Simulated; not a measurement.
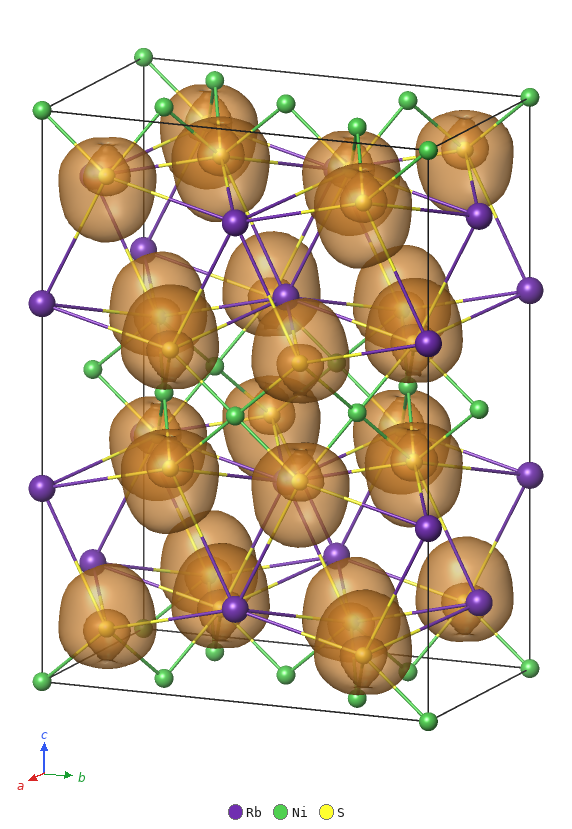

*Rb2Ni3S4. Isosurface of the electron localisation function at 0.7 (orange), seen slightly off an axis. Only the valence region is drawn (cores and ρ < 0.01 e/Å³ removed). Sticks mark near contacts.*

Space group Fmmm; a structure from a database of computed crystals, not necessarily the ambient phase; computed without spin polarisation.

Level of theory: DFT r2SCAN, scalar-relativistic, plane waves, PAW.

In a PAW calculation such maps are meaningful between the atoms, not at the nuclei.

What do the ELF domains correspond to?

Answer. The surface consists of 16 regions wrapped around S (the valence shell of each), counted in one cell of 36 atoms. Any copies at cell faces, edges or corners count once.

Values along the shortest contacts:
Ni–S (2.20 Å): the ELF peaks at about 0.85 in the valence shell of S, 0.8 Å from its nucleus, and is about 0.55 at the midpoint. Rb–S (3.40 Å): the ELF is about 0.05 at the midpoint (an ionic contact with no shared pair).

Metal or insulator at this level of theory?

Answer. It is gapped, with a Kohn–Sham gap of 1.1 eV on the k-point mesh, an upper bound to the gap of this method.

The r2SCAN single point behind this (9 atoms in its input) took 4 min on 2 threads of Intel Xeon at 2.7 GHz, with a peak memory of 2 GiB. The command was `dft run input.yaml --threads 2 --pin off --max-ram 5120MiB --backend cpu --events-out ev --progress --plain --runs-dir out`. The host was shared, so the time is rough. The program was a development build.
